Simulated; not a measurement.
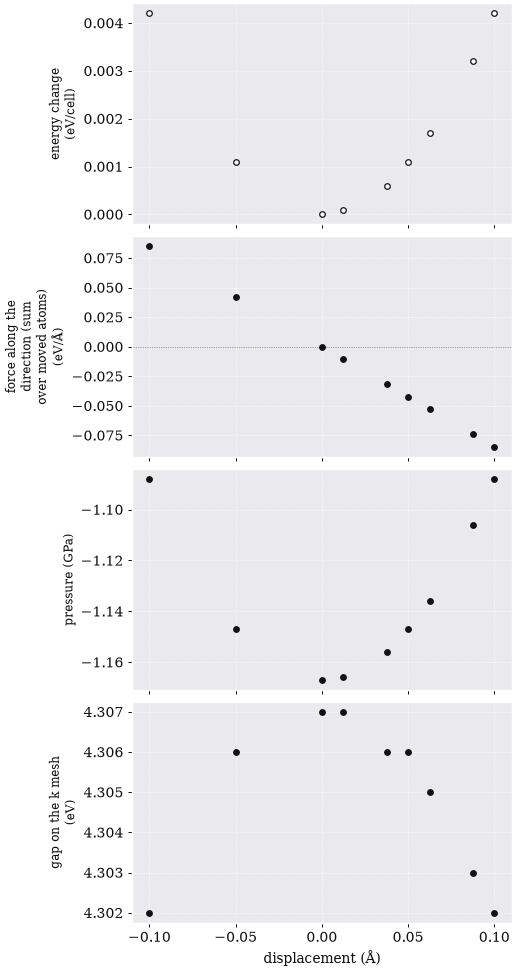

The plot gives the computed energy change, force along the direction (sum over moved atoms), pressure and gap on the k mesh against displacement for NaH, space group Fm-3m (No. 225).

Starting cell:
```
CELL_PARAMETERS angstrom
0.00000 2.44000 2.44000
2.44000 0.00000 2.44000
2.44000 2.44000 0.00000
ATOMIC_POSITIONS crystal
Na 0.00000 0.00000 0.00000
H 0.50000 0.50000 0.50000
```

How it was computed, with an electronic-structure code: all atoms of one element of a crystal moved along a line, all else fixed, by plane-wave density functional theory with PAW datasets, free energies less that of the undisturbed cell, pressure positive in compression; scalar-relativistic. Level: r2SCAN, no spin polarisation.

```
       setting                                        value
   wave cutoff                                       500 eV
        k mesh                                        8×8×8
   occupations                                     Gaussian
smearing width                                      0.05 eV
       k shift                       (0, 0, 0) (mesh steps)
         start                                     as given
 moved element                                           Na
     direction  (0.7071, 0.7071, 0) (Cartesian unit vector)
```

The points at displacement −0.075, −0.025, 0.05 and 0.1 follow from computed ones by symmetry.

The points at displacement −0.0750 Å, −0.0250 Å, 0.0250 Å and 0.0750 Å are left out of the plot. What values does the calculation give there?

```csv
displacement (Å),energy change (eV/cell),force along the direction (sum over moved atoms) (eV/Å),pressure (GPa),gap on the k mesh (eV)
-0.0750,0.0024,0.0636,-1.122,4.304
-0.0250,0.0003,0.0211,-1.162,4.307
0.0250,0.0003,-0.0211,-1.162,4.307
0.0750,0.0024,-0.0636,-1.122,4.304
```

Keep in mind: reference crystal is not relaxed.

Timing: 9 of the runs behind this (r2SCAN single point; inputs of 2 atoms) took 0.95 to 2.9 s of wall time each (median 2.7 s), on one thread (processor not recorded). The program was a development build.
